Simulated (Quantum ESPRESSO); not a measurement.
# Cu: single-point calculation (part 2 of 2)

Continued. System: Cu (Fm-3m, 1 atom in the cell). Method: Kohn-Sham DFT of a periodic cell, PBE, JTH 2.0 PBE, no spin polarisation (Quantum ESPRESSO 7.5); cutoff 489.81 eV, 13×13×13 k-mesh, fermi-dirac of 0.05 eV. The structure derives from an entry of the Crystallography Open Database.

Geometry of the input (Å; fractional positions):
```
0.0000  1.8075  1.8075
1.8075  0.0000  1.8075
1.8075  1.8075  0.0000
Cu 0.0000  0.0000  0.0000
```

Output, continued:
```
   -92.7193 -50.0926 -50.0511 -50.0434  12.9080  16.5592  17.0258  17.1076
    17.6581  18.0253  32.1914  38.7049  43.8116  45.1888  46.4249  47.5184

          k =-0.0544-0.1632 0.1632 (   294 PWs)   bands (ev):

   -92.7224 -50.0693 -50.0463 -50.0398  11.8393  16.6363  17.0581  17.0940
    17.5652  17.8297  36.0419  39.3269  44.6488  45.9042  47.4986  48.3972

          k = 0.0000-0.1088 0.1088 (   297 PWs)   bands (ev):

   -92.7249 -50.0524 -50.0412 -50.0380  11.0867  16.7622  16.9895  17.0002
    17.6223  17.7435  39.7126  40.6394  44.5094  46.0391  47.8870  48.2249

          k = 0.2176-0.0000 0.0000 (   295 PWs)   bands (ev):

   -92.7230 -50.0588 -50.0457 -50.0457  11.6400  16.5726  17.1559  17.1559
    17.4445  17.8334  40.1508  40.1508  40.3276  42.1448  46.1999  52.4055

          k = 0.2720 0.0544-0.0544 (   297 PWs)   bands (ev):

   -92.7207 -50.0744 -50.0505 -50.0494  12.3662  16.4258  17.1676  17.2699
    17.4929  17.9061  36.4429  38.9846  40.4055  42.1816  44.7710  52.3960

          k = 0.3264 0.1088-0.1088 (   294 PWs)   bands (ev):

   -92.7177 -50.0951 -50.0544 -50.0523  13.3839  16.3196  16.9926  17.2965
    17.8637  18.0480  32.6173  38.2358  39.5617  41.1727  46.5363  51.6256

          k = 0.3807 0.1632-0.1632 (   289 PWs)   bands (ev):

   -92.7149 -50.1130 -50.0573 -50.0573  14.4411  16.3581  16.8367  17.2413
    18.2128  18.4952  29.0765  37.9377  38.1816  40.5040  49.3894  50.9164

          k = 0.4351 0.2176-0.2176 (   287 PWs)   bands (ev):

   -92.7128 -50.1264 -50.0638 -50.0574  15.0731  16.5222  16.8907  17.1653
    18.3077  19.5715  25.9794  36.7839  38.1260  40.3533  50.1073  50.2247

          k =-0.2176-0.4351 0.4351 (   287 PWs)   bands (ev):

   -92.7119 -50.1322 -50.0680 -50.0563  15.2449  16.5479  17.1145  17.1180
    18.2733  20.8039  23.9510  35.6832  38.8184  40.5628  49.0937  49.7775

          k =-0.1632-0.3807 0.3807 (   288 PWs)   bands (ev):

   -92.7124 -50.1288 -50.0697 -50.0535  15.1858  16.6145  17.0080  17.1116
    18.1087  20.1245  25.1288  34.9714  40.0051  41.1424  48.4345  49.3403

          k =-0.1088-0.3264 0.3264 (   292 PWs)   bands (ev):

   -92.7142 -50.1173 -50.0679 -50.0505  14.7526  16.6058  16.7508  17.1628
    17.8521  19.0661  28.0105  34.6752  41.6445  42.1236  48.1302  48.7174

          k =-0.0544-0.2720 0.2720 (   295 PWs)   bands (ev):

   -92.7169 -50.1009 -50.0634 -50.0463  13.7704  16.4337  16.9068  17.2576
    17.5703  18.4643  31.4215  34.7959  43.5172  43.6765  47.6848  48.1822

          k = 0.0000-0.2176 0.2176 (   295 PWs)   bands (ev):

   -92.7199 -50.0833 -50.0557 -50.0423  12.6826  16.5014  17.0286  17.2586
    17.4434  18.0790  34.8953  35.5870  45.2440  46.0135  46.3182  48.3449

          k = 0.3264-0.0000 0.0000 (   303 PWs)   bands (ev):

   -92.7189 -50.0817 -50.0564 -50.0564  12.9217  16.2519  17.2595  17.4633
    17.4633  17.9543  37.5963  37.5963  39.1303  39.2478  42.5252  56.5077

          k = 0.3807 0.0544-0.0544 (   296 PWs)   bands (ev):

   -92.7164 -50.0958 -50.0601 -50.0598  13.7470  16.1037  17.1258  17.5737
    17.8404  18.0661  34.4752  36.6450  37.3501  39.6263  42.8560  55.9874

          k = 0.4351 0.1088-0.1088 (   292 PWs)   bands (ev):

   -92.7139 -50.1102 -50.0659 -50.0628  14.6387  16.0336  16.9615  17.5545
    18.2289  18.6006  30.9114  35.4703  36.1767  39.6133  45.3395  54.8320

          k = 0.4895 0.1632-0.1632 (   291 PWs)   bands (ev):

   -92.7118 -50.1219 -50.0729 -50.0638  15.2752  16.0829  16.8659  17.4819
    18.3251  19.8942  27.6306  33.8529  36.2323  39.6033  48.5500  53.3808

          k =-0.1632-0.4895 0.4895 (   288 PWs)   bands (ev):

   -92.7107 -50.1256 -50.0806 -50.0619  15.5539  16.1783  16.8637  17.4097
    18.2901  21.6717  24.8959  32.5836  36.8271  39.8056  51.7985  52.2439

          k =-0.1088-0.4351 0.4351 (   290 PWs)   bands (ev):

   -92.7109 -50.1228 -50.0855 -50.0597  15.6310  16.2872  16.7777  17.3652
    18.1221  21.7704  24.8996  31.7073  37.9338  40.2901  51.4544  51.9778

          k =-0.0544-0.3807 0.3807 (   289 PWs)   bands (ev):

   -92.7121 -50.1158 -50.0846 -50.0543  15.4571  16.4617  16.5182  17.3616
    17.8707  20.2015  27.6489  31.2684  39.4976  41.1025  50.9083  51.0067

          k = 0.0000-0.3264 0.3264 (   293 PWs)   bands (ev):

   -92.7143 -50.1082 -50.0768 -50.0500  14.7577  16.3640  16.7036  17.3720
    17.6221  19.1325  30.5904  31.6008  41.4403  42.2424  49.3171  50.6277

          k = 0.4351-0.0000 0.0000 (   298 PWs)   bands (ev):

   -92.7145 -50.1047 -50.0653 -50.0653  14.2773  15.9216  17.4944  17.8341
    17.8341  18.0875  34.9975  35.4810  35.4810  38.2786  41.0300  59.6049

          k = 0.4895 0.0544-0.0544 (   297 PWs)   bands (ev):

   -92.7124 -50.1156 -50.0706 -50.0690  14.8044  15.8068  17.5155  17.8961
    18.2240  18.6064  32.7981  33.0840  34.8137  38.7638  41.8434  58.4716

          k = 0.5439 0.1088-0.1088 (   295 PWs)   bands (ev):

   -92.7107 -50.1230 -50.0783 -50.0701  15.2173  15.7900  17.3355  17.8361
    18.3401  20.0943  29.6642  31.2558  34.6997  38.9969  44.5497  56.8895

          k =-0.1088-0.5439 0.5439 (   288 PWs)   bands (ev):

   -92.7097 -50.1224 -50.0883 -50.0680  15.5239  15.8634  17.1185  17.7504
    18.3194  22.0819  26.6756  29.9051  35.1603  39.1989  48.0157  55.5731

          k =-0.0544-0.4895 0.4895 (   284 PWs)   bands (ev):

   -92.7096 -50.1154 -50.0976 -50.0648  15.7773  15.9799  16.8594  17.6561
    18.1724  23.7298  24.8031  29.0032  36.1628  39.5826  51.9052  54.5025

          k = 0.0000-0.4351 0.4351 (   284 PWs)   bands (ev):

   -92.7105 -50.1103 -50.0988 -50.0600  15.8484  16.1834  16.5821  17.5385
    17.9853  21.8118  26.9077  28.9652  37.6370  40.2140  53.3156  53.3251

          k = 0.5439-0.0000 0.0000 (   290 PWs)   bands (ev):

   -92.7109 -50.1218 -50.0727 -50.0727  14.9291  15.6541  18.1868  18.1868
    18.1985  18.9028  30.8241  33.9382  33.9382  37.7441  40.3907  61.8053

          k = 0.5983 0.0544-0.0544 (   291 PWs)   bands (ev):

   -92.7096 -50.1284 -50.0769 -50.0748  15.0744  15.6003  18.0379  18.1393
    18.3549  20.3326  29.1032  31.8755  33.6282  38.3139  41.3392  60.4589

          k =-0.0544-0.5983 0.5983 (   288 PWs)   bands (ev):

   -92.7089 -50.1276 -50.0847 -50.0738  15.2743  15.6563  17.6834  18.0507
    18.3627  22.1594  27.8750  29.0229  33.9219  38.7267  44.1779  58.8537

          k = 0.0000-0.5439 0.5439 (   288 PWs)   bands (ev):

   -92.7089 -50.1208 -50.0957 -50.0699  15.5332  15.7966  17.2514  17.8999
    18.2659  23.8827  26.2317  27.6449  34.7935  39.0776  47.8398  57.0496

          k = 0.6527-0.0000 0.0000 (   294 PWs)   bands (ev):

   -92.7089 -50.1339 -50.0775 -50.0775  15.0182  15.5058  18.2612  18.4049
    18.4049  20.9205  27.6037  33.1136  33.1136  37.4883  40.1372  62.6938

          k = 0.0000-0.6527 0.6527 (   294 PWs)   bands (ev):

   -92.7086 -50.1337 -50.0806 -50.0772  15.0863  15.5262  18.2043  18.2198
    18.4157  21.7443  27.0684  31.5042  33.2149  38.1705  41.1881  61.5199

          k = 0.2176 0.1088 0.0000 (   296 PWs)   bands (ev):

   -92.7221 -50.0679 -50.0489 -50.0421  11.9083  16.5679  17.0977  17.1658
    17.4991  17.8600  37.3791  38.0654  43.4509  44.1229  46.6817  50.2677

          k = 0.2720 0.1632-0.0544 (   291 PWs)   bands (ev):

   -92.7193 -50.0867 -50.0540 -50.0443  12.8637  16.4472  17.0253  17.2507
    17.5756  18.0613  33.7374  37.0264  42.5045  43.9035  47.1500  49.1046

          k = 0.3264 0.2176-0.1088 (   293 PWs)   bands (ev):

   -92.7163 -50.1076 -50.0592 -50.0491  13.9857  16.4478  16.8782  17.1985
    17.8460  18.4117  30.0850  36.6342  40.7988  43.2585  47.7391  49.2643

          k = 0.3807 0.2720-0.1632 (   287 PWs)   bands (ev):

   -92.7137 -50.1230 -50.0626 -50.0524  14.8339  16.6757  16.8252  17.1213
    18.1125  19.0736  26.8236  36.6351  39.2435  42.7329  47.0059  50.1291

          k =-0.2720-0.3807 0.4895 (   288 PWs)   bands (ev):

   -92.7123 -50.1329 -50.0646 -50.0548  15.1286  16.6357  17.0562  17.1976
    18.2466  20.2029  24.3110  37.0059  38.0592  42.4382  46.6348  50.2141

          k = 0.3264 0.1088 0.0000 (   298 PWs)   bands (ev):

   -92.7183 -50.0880 -50.0584 -50.0519  13.1625  16.2772  17.0548  17.4656
    17.5888  18.0626  35.3094  35.8401  39.9164  41.8237  44.2344  52.7424

          k = 0.3807 0.1632-0.0544 (   294 PWs)   bands (ev):

   -92.7155 -50.1035 -50.0654 -50.0545  14.1590  16.1864  16.8690  17.4905
    17.8752  18.4540  31.8286  35.0820  37.9514  42.1578  45.9677  51.3428

          k = 0.4351 0.2176-0.1088 (   287 PWs)   bands (ev):

   -92.7131 -50.1164 -50.0699 -50.0581  15.0276  16.2346  16.7264  17.4140
    18.1498  19.2873  28.4165  34.9470  36.2333  42.0505  48.4260  50.6482

          k =-0.2176-0.4351 0.5439 (   292 PWs)   bands (ev):

   -92.7115 -50.1267 -50.0748 -50.0609  15.4258  16.3240  16.7919  17.3315
    18.2584  20.7291  25.4705  34.6990  35.4143  42.1292  48.5489  53.0605

          k =-0.1632-0.3807 0.4895 (   287 PWs)   bands (ev):

   -92.7111 -50.1269 -50.0777 -50.0595  15.5135  16.3510  16.8735  17.2840
    18.2203  21.6896  24.1729  33.7390  36.1336  42.5305  47.9600  53.4703

          k =-0.1088-0.3264 0.4351 (   292 PWs)   bands (ev):

   -92.7120 -50.1224 -50.0784 -50.0566  15.3946  16.4395  16.6615  17.3146
    18.0573  20.2936  26.3979  33.1412  37.3118  43.3168  47.4790  52.7723

          k =-0.0544-0.2720 0.3807 (   290 PWs)   bands (ev):

   -92.7140 -50.1110 -50.0738 -50.0520  14.8333  16.3419  16.6718  17.3904
    17.7923  19.1459  29.5314  32.9772  38.8563  44.4914  46.9390  50.7583

          k = 0.0000-0.2176 0.3264 (   298 PWs)   bands (ev):

   -92.7166 -50.0998 -50.0663 -50.0482  13.8365  16.3314  16.8667  17.4811
    17.4974  18.4772  32.7762  33.5185  40.7057  45.5655  46.0407  49.2762

          k = 0.4351 0.1088 0.0000 (   297 PWs)   bands (ev):

   -92.7142 -50.1078 -50.0678 -50.0626  14.4752  15.9721  17.0876  17.8329
    17.9218  18.4463  33.5624  34.0018  35.3388  40.5899  42.8881  54.9103

          k = 0.4895 0.1632-0.0544 (   298 PWs)   bands (ev):

   -92.7120 -50.1179 -50.0760 -50.0658  15.1215  15.9304  16.9631  17.7868
    18.1694  19.4377  30.3498  33.3083  33.7167  41.1368  45.0304  53.4202

          k =-0.1632-0.4895 0.5983 (   291 PWs)   bands (ev):

   -92.7105 -50.1217 -50.0834 -50.0668  15.5306  15.9841  16.8547  17.6728
    18.2870  21.0815  27.2130  31.8958  33.8231  41.3372  48.2193  52.2325

          k =-0.1088-0.4351 0.5439 (   288 PWs)   bands (ev):

   -92.7099 -50.1202 -50.0906 -50.0656  15.7729  16.0427  16.7631  17.5692
    18.2443  23.0444  24.7049  30.7635  34.5047  41.7494  50.5081  52.6241

          k =-0.0544-0.3807 0.4895 (   284 PWs)   bands (ev):

   -92.7104 -50.1148 -50.0937 -50.0612  15.8559  16.1604  16.5646  17.5259
    18.0830  21.9349  26.1914  30.0609  35.6148  42.4884  49.8582  54.4445

          k = 0.0000-0.3264 0.4351 (   286 PWs)   bands (ev):

   -92.7119 -50.1130 -50.0867 -50.0562  15.5664  16.3422  16.4125  17.5161
    17.8735  20.2770  28.7962  30.1840  37.0843  43.5575  48.5510  52.0986

          k = 0.5439 0.1088 0.0000 (   296 PWs)   bands (ev):

   -92.7108 -50.1229 -50.0760 -50.0722  15.0859  15.7240  17.5516  18.1373
    18.1845  19.6541  31.0222  32.2548  32.7573  39.8023  42.1560  57.1561

          k =-0.1088-0.5439 0.6527 (   288 PWs)   bands (ev):

   -92.7095 -50.1244 -50.0830 -50.0725  15.3346  15.7491  17.3623  17.9985
    18.3327  21.3516  29.3096  29.5642  32.6216  40.5699  44.5016  55.6214

          k =-0.0544-0.4895 0.5983 (   288 PWs)   bands (ev):

   -92.7090 -50.1198 -50.0939 -50.0714  15.5821  15.8575  17.0853  17.8399
    18.3174  23.4370  26.5203  28.4253  33.1915  41.0052  47.9838  54.1624

          k = 0.0000-0.4351 0.5439 (   286 PWs)   bands (ev):

   -92.7093 -50.1093 -50.1043 -50.0675  15.8522  15.9739  16.7574  17.6914
    18.1984  24.0018  25.4728  28.2191  34.2174  41.6244  51.8996  52.3707

          k =-0.0544-0.5983 0.7071 (   289 PWs)   bands (ev):

   -92.7088 -50.1307 -50.0809 -50.0753  15.1523  15.5863  17.9272  18.1794
    18.4043  21.6073  27.7434  31.5412  32.0351  39.4241  41.8412  59.2216

          k = 0.0000-0.5439 0.6527 (   288 PWs)   bands (ev):

   -92.7086 -50.1268 -50.0864 -50.0755  15.3277  15.6848  17.5616  18.0378
    18.4022  22.9163  27.2829  29.0605  32.2771  40.3879  44.3346  57.0562

          k = 0.4351 0.2176 0.0000 (   291 PWs)   bands (ev):

   -92.7132 -50.1116 -50.0757 -50.0576  14.9952  16.1196  16.6759  17.7263
    17.8377  19.2326  31.0445  31.9162  35.9899  44.2944  45.8851  50.3141

          k =-0.2176-0.4351 0.6527 (   289 PWs)   bands (ev):

   -92.7113 -50.1170 -50.0842 -50.0619  15.5851  16.1673  16.5200  17.6287
    18.0838  20.5198  28.0826  31.6301  34.3363  44.6712  47.1780  50.6138

          k =-0.1632-0.3807 0.5983 (   288 PWs)   bands (ev):

   -92.7102 -50.1200 -50.0888 -50.0647  15.8274  16.1127  16.6069  17.5287
    18.2238  22.3391  25.2741  32.0874  33.0485  44.5463  47.5227  53.2542

          k =-0.1632-0.4895 0.7071 (   290 PWs)   bands (ev):

   -92.7104 -50.1191 -50.0843 -50.0690  15.4877  15.9347  16.8422  17.9049
    18.1816  20.8262  29.7732  30.7852  31.7180  43.4172  45.5821  52.0219

          k =-0.1088-0.4351 0.6527 (   288 PWs)   bands (ev):

   -92.7094 -50.1172 -50.0930 -50.0714  15.7162  16.0312  16.6977  17.7584
    18.3076  22.7412  27.1311  30.2748  30.8430  44.3156  48.0460  51.0453

          k =-0.0544-0.3807 0.5983 (   284 PWs)   bands (ev):

   -92.7092 -50.1120 -50.0998 -50.0699  15.8776  16.1201  16.5342  17.6573
    18.3028  24.3127  25.2843  29.3513  31.5946  44.9039  49.0660  52.0531

          k = 0.0000-0.3264 0.5439 (   285 PWs)   bands (ev):

   -92.7099 -50.1126 -50.0960 -50.0668  15.8933  16.2845  16.2872  17.6672
    18.1822  22.2341  27.4699  29.2569  32.7846  45.6513  47.6376  51.3470

          k =-0.0544-0.4895 0.7071 (   290 PWs)   bands (ev):

   -92.7088 -50.1221 -50.0901 -50.0758  15.4842  15.8295  17.1568  17.9210
    18.4040  23.0377  28.1996  29.0833  30.2591  42.9797  45.4053  53.9376

          k = 0.0000-0.4351 0.6527 (   290 PWs)   bands (ev):

   -92.7087 -50.1159 -50.0979 -50.0754  15.6674  15.9994  16.8360  17.7683
    18.4021  24.6582  26.7348  27.8698  30.5353  44.1579  48.3020  51.8942

          k =-0.0544-0.3807 0.7071 (   286 PWs)   bands (ev):

   -92.7087 -50.1108 -50.1019 -50.0741  15.7690  16.2462  16.4860  17.6911
    18.4033  24.7771  26.7425  28.7026  29.2152  47.1744  48.0586  50.2062

     the Fermi energy is    20.0794 ev

!    total energy              =    -486.87547417 Ry
     total all-electron energy =      -486.875474 Ry
     estimated scf accuracy    <          6.3E-11 Ry
     smearing contrib. (-TS)   =      -0.00020115 Ry
     internal energy E=F+TS    =    -486.87527302 Ry

     The total energy is F=E-TS. E is the sum of the following terms:
     one-electron contribution =    -251.35672641 Ry
     hartree contribution      =      82.57832695 Ry
     xc contribution           =     -31.58646057 Ry
     ewald contribution        =    -242.28487793 Ry
     one-center paw contrib.   =     -44.22553506 Ry

     convergence has been achieved in   9 iterations

     Forces acting on atoms (cartesian axes, Ry/au):

     atom    1 type  1   force =     0.00000000    0.00000000    0.00000000

     Total force =     0.000000     Total SCF correction =     0.000000

     Computing stress (Cartesian axis) and pressure

          total   stress  (Ry/bohr**3)                   (kbar)     P=      -22.59
  -0.00015355   0.00000000  -0.00000000          -22.59        0.00       -0.00
   0.00000000  -0.00015355  -0.00000000            0.00      -22.59       -0.00
   0.00000000  -0.00000000  -0.00015355            0.00       -0.00      -22.59

=------------------------------------------------------------------------------=
   JOB DONE.
=------------------------------------------------------------------------------=
```

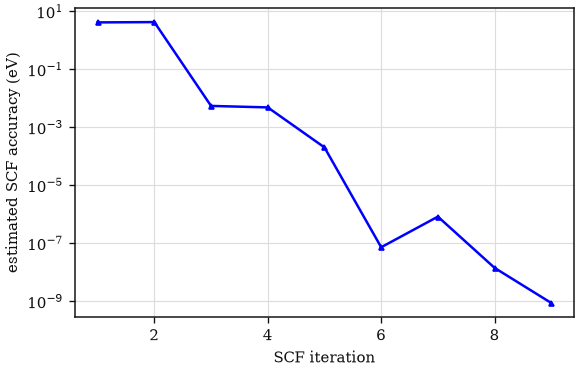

*Convergence of the self-consistent field: estimated SCF accuracy against the iteration.*

The field takes 9 iterations in all.

The PBE single point behind this took 6.4 s of wall time on one thread of Intel Xeon at 2.8 GHz (Skylake/Cascade Lake). Launch command: `OMP_NUM_THREADS=1 pw.x -in pw.in > pw.out`. The host was shared, so the time is rough.
